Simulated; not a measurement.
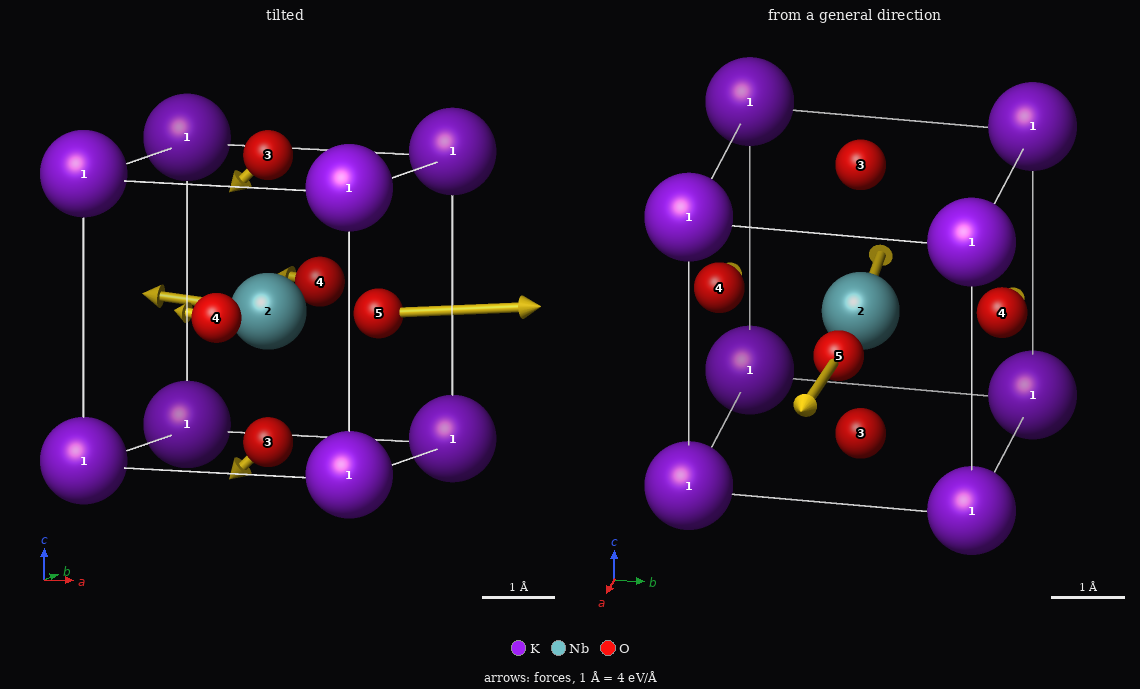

An orthographic spheres-only view of the structure, slightly off an axis and from a general direction. The parallelepiped is the simulation cell. The arrows are the computed forces on the atoms.

System: KNbO$_{3}$. The numbers come from DFT PBEsol, scalar-relativistic, plane waves, PAW, using a kinetic-energy cutoff of 420 eV, an 8×8×8 sampling of the Brillouin zone, Gaussian smearing of 0.02 eV, no spin polarisation.

> Do the forces show a relaxed structure?

No. The atoms still feel forces of up to about 8.5 eV/Å, far above a usual threshold of 0.01 to 0.03 eV/Å.

> Which atom feels the largest force?

O5, about 8.5 eV/Å.

Its origin is a structure as deposited in the Crystallography Open Database. The cell was then strained or its atoms displaced on purpose. It was run through an electronic-structure code as a DFT input.

Cost: the PBEsol single point behind this (5 atoms in its input) took 33 s of wall time on one thread (processor not recorded). The program was a development build.
